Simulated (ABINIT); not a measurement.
Run report: SrBi₃, positron calculation (part 1 of 2)

The run: positron calculation of SrBi₃ (Pm-3m, 4 atoms in the cell). Method and program: Kohn-Sham DFT of a periodic cell, LDA, JTH PAW LDA v2.0 sp, no spin polarisation (ABINIT 10.8.3).

The structure derives from a Materials Project entry.

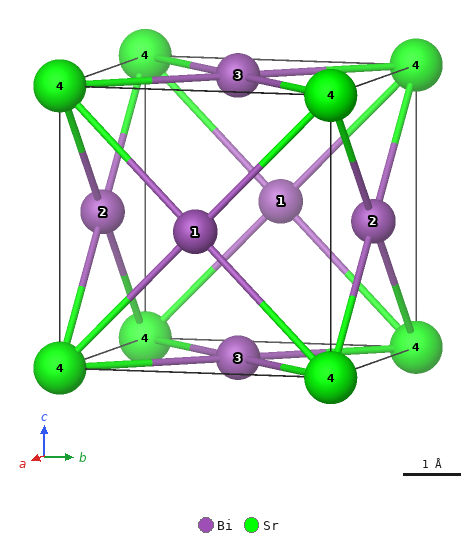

*The input geometry (ball-and-stick view of the cell of the calculation, seen slightly off an axis; atoms are numbered from 1 in the order of the input).*

Key numbers

```csv
quantity,value
outcome,converged
space group (tolerance 0.01 Å),Pm-3m (221)
electrons treated,25
free energy,−1322.3289 eV
positron lifetime (one of the program's estimates),207.8 ps
Fermi energy of the self-consistent step,−3.904 eV
gap on the k-point mesh,none (metallic)
pressure,−3.49 GPa
largest force (length of the vector),under 0.001 eV/Å
hardware,"1 thread of Arm Neoverse V2, 24 GiB of memory available, shared host"
wall time,6.9 s
peak memory,0.08 GiB
```

Remarks

Points of doubt noted for this run: cutoff too low for stress; PAW basis incomplete for positron. Spin–orbit coupling is left out, which matters for Bi.

Input file
```
# Datasets
ndtset 2

# Pseudopotentials
pp_dirpath "./"
pseudos "Bi.LDA_PW-JTH_sp.xml, Sr.LDA_PW-JTH.xml"

# Structure
acell 3*1.0
rprim
     9.5473103639     0.0000000000     0.0000000000
     0.0000000000     9.5473103639     0.0000000000
     0.0000000000     0.0000000000     9.5473103639
ntypat 2
znucl 83 38
natom 4
typat 1 1 1 2
xred
            0.0            1/2            1/2
            1/2            0.0            1/2
            1/2            1/2            0.0
            0.0            0.0            0.0

# Plane-wave basis
ecut 11.0
pawecutdg 22.0

# Exchange and correlation
ixc 7

# SCF cycle
nstep 80

# Output
iomode 3
prteig 0
prtebands 0
prtwf 0

# Dataset 1: electrons
kptopt1 1
ngkpt1 4 4 4
nshiftk1 1
shiftk1 0.0 0.0 0.0
nband1 17
occopt1 3
tsmear1 0.00367493
tolvrs1 1.0e-10
prtden1 1

# Dataset 2: positron in the electrons' density
positron2 1
ixcpositron2 11
getden2 1
kptopt2 0
nkpt2 1
kpt2 0.0 0.0 0.0
nband2 1
occopt2 2
occ2 1.0
posocc2 1.0
toldfe2 1.0e-7
nline2 10
nnsclo2 2
optforces2 0
optstress2 0
prtden2 0
```

Run as:
```bash
abinit run.abi > log 2>&1
```

Log
```
.Version 10.8.3 of ABINIT
 DATASET    1 : space group Pm -3 m (#221); Bravais cP (primitive cubic)
================================================================================
 Values of the parameters that define the memory need for DATASET  1.
     intxc =       0    ionmov =       0      iscf =      17    lmnmax =      18
     lnmax =       6     mgfft =      30  mpssoang =       3    mqgrid =    3001
     natom =       4  nloc_mem =       2    nspden =       1   nspinor =       1
    nsppol =       1      nsym =      48    n1xccc =       1    ntypat =       2
    occopt =       3   xclevel =       1
       mpw =        1528          nfft =       27000          nkpt =          10
 PAW method is used; the additional fine FFT grid is defined by:
   mgfftf=        45    nfftf =     91125
================================================================================
================================================================================

 DATASET    2 : space group Pm -3 m (#221); Bravais cP (primitive cubic)
================================================================================
 Values of the parameters that define the memory need for DATASET  2.
     intxc =       0    ionmov =       0      iscf =      17    lmnmax =      18
     lnmax =       6     mgfft =      30  mpssoang =       3    mqgrid =    3001
     natom =       4  nloc_mem =       2    nspden =       1   nspinor =       1
    nsppol =       1      nsym =      48    n1xccc =       1    ntypat =       2
    occopt =       2   xclevel =       1
       mpw =         752          nfft =       27000          nkpt =           1
 PAW method is used; the additional fine FFT grid is defined by:
   mgfftf=        45    nfftf =     91125
================================================================================
================================================================================

--------------------------------------------------------------------------------
------------- Echo of variables that govern the present computation ------------
--------------------------------------------------------------------------------
 -outvars: echo values of preprocessed input variables --------
            acell      1.0000000000E+00  1.0000000000E+00  1.0000000000E+00 Bohr
              amu      2.08980370E+02  8.76200000E+01
             ecut      1.10000000E+01 Hartree
           getden1          0
           getden2          1
              ixc           7
      ixcpositron1          1
      ixcpositron2         11
           jdtset        1    2
           kptopt1          1
           kptopt2          0
         kptrlatt        4    0    0      0    4    0      0    0    4
          kptrlen1     3.81892415E+01
          kptrlen2     3.00000000E+01
            natom           4
            nband1         17
            nband2          1
           ndtset           2
            ngfft          30      30      30
          ngfftdg          45      45      45
             nkpt1         10
             nkpt2          1
            nline1          4
            nline2         10
           nnsclo1          0
           nnsclo2          2
            nstep          80
             nsym          48
           ntypat           2
           occopt1          3
           occopt2          2
        optforces1          2
        optforces2          0
        optstress1          1
        optstress2          0
        pawecutdg      2.20000000E+01 Hartree
         positron1          0
         positron2          1
           prtden1          1
           prtden2          0
        prtebands           0
           prteig           0
            prtwf           0
            rprim      9.5473103639E+00  0.0000000000E+00  0.0000000000E+00
                       0.0000000000E+00  9.5473103639E+00  0.0000000000E+00
                       0.0000000000E+00  0.0000000000E+00  9.5473103639E+00
           shiftk1     0.00000000E+00  0.00000000E+00  0.00000000E+00
           shiftk2     5.00000000E-01  5.00000000E-01  5.00000000E-01
          spgroup         221
           toldfe1     0.00000000E+00 Hartree
           toldfe2     1.00000000E-07 Hartree
           tolvrs1     1.00000000E-10
           tolvrs2     0.00000000E+00
           tsmear1     3.67493000E-03 Hartree
           tsmear2     1.00000000E-02 Hartree
            typat      1  1  1  2
           useylm           1
           xangst      0.0000000000E+00  2.5261095333E+00  2.5261095333E+00
                       2.5261095333E+00  0.0000000000E+00  2.5261095333E+00
                       2.5261095333E+00  2.5261095333E+00  0.0000000000E+00
                       0.0000000000E+00  0.0000000000E+00  0.0000000000E+00
            xcart      0.0000000000E+00  4.7736551819E+00  4.7736551819E+00
                       4.7736551819E+00  0.0000000000E+00  4.7736551819E+00
                       4.7736551819E+00  4.7736551819E+00  0.0000000000E+00
                       0.0000000000E+00  0.0000000000E+00  0.0000000000E+00
             xred      0.0000000000E+00  5.0000000000E-01  5.0000000000E-01
                       5.0000000000E-01  0.0000000000E+00  5.0000000000E-01
                       5.0000000000E-01  5.0000000000E-01  0.0000000000E+00
                       0.0000000000E+00  0.0000000000E+00  0.0000000000E+00
            znucl       83.00000   38.00000

================================================================================

 chkinp: Checking input parameters for consistency, jdtset=   1.

 chkinp: Checking input parameters for consistency, jdtset=   2.

================================================================================
== DATASET  1 ==================================================================

--- !DatasetInfo
iteration_state: {dtset: 1, }
dimensions: {natom: 4, nkpt: 10, mband: 17, nsppol: 1, nspinor: 1, nspden: 1, mpw: 1528, }
cutoff_energies: {ecut:  11.0, pawecutdg:  22.0, }
electrons: {nelect:   2.50000000E+01, charge:   0.00000000E+00, occopt:   3.00000000E+00, tsmear:   3.67493000E-03, }
meta: {optdriver: 0, ionmov: 0, optcell: 0, iscf: 17, paral_kgb: 0, }
...

 Exchange-correlation functional for the present dataset will be:
  LDA: Perdew-Wang 92 LSD fit to Ceperley-Alder data - ixc=7
  J.P.Perdew and Y.Wang, PRB 45, 13244 (1992)

 Real(R)+Recip(G) space primitive vectors, cartesian coordinates (Bohr,Bohr^-1):
 R(1)=  9.5473104  0.0000000  0.0000000  G(1)=  0.1047415  0.0000000  0.0000000
 R(2)=  0.0000000  9.5473104  0.0000000  G(2)=  0.0000000  0.1047415  0.0000000
 R(3)=  0.0000000  0.0000000  9.5473104  G(3)=  0.0000000  0.0000000  0.1047415
 Unit cell volume ucvol=  8.7024818E+02 bohr^3
 Angles (23,13,12)=  9.00000000E+01  9.00000000E+01  9.00000000E+01 degrees

 Coarse grid specifications (used for wave-functions):

 getcut: wavevector=  0.0000  0.0000  0.0000  ngfft=  30  30  30
         ecut(hartree)=     11.000   => boxcut(ratio)=   2.10464

 Fine grid specifications (used for densities):

 getcut: wavevector=  0.0000  0.0000  0.0000  ngfft=  45  45  45
         ecut(hartree)=     22.000   => boxcut(ratio)=   2.18271

--- Pseudopotential description ------------------------------------------------
- pspini: atom type   1  psp file is ./Bi.LDA_PW-JTH_sp.xml
 Pseudopotential format is: paw10
 basis_size (lnmax)=  4 (lmn_size=  8), orbitals=   0   0   1   1
 Spheres core radius: rc_sph= 2.90574018
 Shapefunction is SIN type: shapef(r)=[sin(pi*r/rshp)/(pi*r/rshp)]**2
 Radius for shape functions =  2.20555141
 Compensation charge density is not taken into account in XC energy/potential

- pspini: atom type   2  psp file is ./Sr.LDA_PW-JTH.xml
 Pseudopotential format is: paw10
 basis_size (lnmax)=  6 (lmn_size= 18), orbitals=   0   0   1   1   2   2
 Spheres core radius: rc_sph= 2.20669967
 Shapefunction is SIN type: shapef(r)=[sin(pi*r/rshp)/(pi*r/rshp)]**2
 Radius for shape functions =  1.70850426
 Compensation charge density is not taken into account in XC energy/potential

   8.65037581E+03                                ecore*ucvol(ha*bohr**3)
--------------------------------------------------------------------------------

================================================================================

--- !BeginCycle
iteration_state: {dtset: 1, }
solver: {iscf: 17, nstep: 80, nline: 4, wfoptalg: 10, }
tolerances: {tolvrs: 1.00E-10, }
...

     iter   Etot(hartree)      deltaE(h)  residm     nres2
 ETOT  1  -48.399874817424    -4.840E+01 2.200E-01 1.238E+00
 ETOT  2  -48.598346013077    -1.985E-01 1.120E-02 6.195E-01
 ETOT  3  -48.596011870929     2.334E-03 1.817E-03 2.103E-01
 ETOT  4  -48.594728714170     1.283E-03 1.412E-03 5.930E-03
 ETOT  5  -48.594689368037     3.935E-05 1.076E-03 6.171E-05
 ETOT  6  -48.594689986880    -6.188E-07 1.109E-04 2.399E-06
 ETOT  7  -48.594690021634    -3.475E-08 6.224E-05 3.321E-06
 ETOT  8  -48.594689977464     4.417E-08 3.668E-05 4.491E-08
 ETOT  9  -48.594689978094    -6.305E-10 8.202E-06 4.616E-09
 ETOT 10  -48.594689977972     1.223E-10 1.333E-05 3.879E-10
 ETOT 11  -48.594689977967     5.365E-12 2.975E-06 1.666E-11

 At SCF step   11       nres2   =  1.67E-11 < tolvrs=  1.00E-10 =>converged.

 Cartesian components of stress tensor (hartree/bohr^3)
  sigma(1 1)=  1.18747161E-04  sigma(3 2)=  0.00000000E+00
  sigma(2 2)=  1.18747161E-04  sigma(3 1)=  0.00000000E+00
  sigma(3 3)=  1.18747161E-04  sigma(2 1)=  0.00000000E+00

--- !ResultsGS
iteration_state: {dtset: 1, }
comment   : Summary of ground state results
lattice_vectors:
- [  9.5473104,   0.0000000,   0.0000000, ]
- [  0.0000000,   9.5473104,   0.0000000, ]
- [  0.0000000,   0.0000000,   9.5473104, ]
lattice_lengths: [   9.54731,    9.54731,    9.54731, ]
lattice_angles: [ 90.000,  90.000,  90.000, ] # degrees, (23, 13, 12)
lattice_volume:   8.7024818E+02
convergence: {deltae:  5.365E-12, res2:  1.666E-11, residm:  2.975E-06, diffor: null, }
etotal    :  -4.85946900E+01
entropy   :   0.00000000E+00
fermie    :  -1.43463652E-01
cartesian_stress_tensor: # hartree/bohr^3
- [  1.18747161E-04,   0.00000000E+00,   0.00000000E+00, ]
- [  0.00000000E+00,   1.18747161E-04,   0.00000000E+00, ]
- [  0.00000000E+00,   0.00000000E+00,   1.18747161E-04, ]
pressure_GPa:  -3.4937E+00
xred      :
- [  0.0000E+00,   5.0000E-01,   5.0000E-01, Bi]
- [  5.0000E-01,   0.0000E+00,   5.0000E-01, Bi]
- [  5.0000E-01,   5.0000E-01,   0.0000E+00, Bi]
- [  0.0000E+00,   0.0000E+00,   0.0000E+00, Sr]
cartesian_forces: # hartree/bohr
- [ -0.00000000E+00,  -0.00000000E+00,  -0.00000000E+00, ]
- [ -0.00000000E+00,  -0.00000000E+00,  -0.00000000E+00, ]
- [ -0.00000000E+00,  -0.00000000E+00,  -0.00000000E+00, ]
- [ -0.00000000E+00,  -0.00000000E+00,  -0.00000000E+00, ]
force_length_stats: {min:   0.00000000E+00, max:   0.00000000E+00, mean:   0.00000000E+00, }
...

 Integrated electronic density in atomic spheres:
 ------------------------------------------------
 Atom  Sphere_radius  Integrated_density
    1        2.90574          3.52003223
    2        2.90574          3.52003223
    3        2.90574          3.52003223
    4        2.20670          7.29476302

================================================================================

 ----iterations are completed or convergence reached----
```
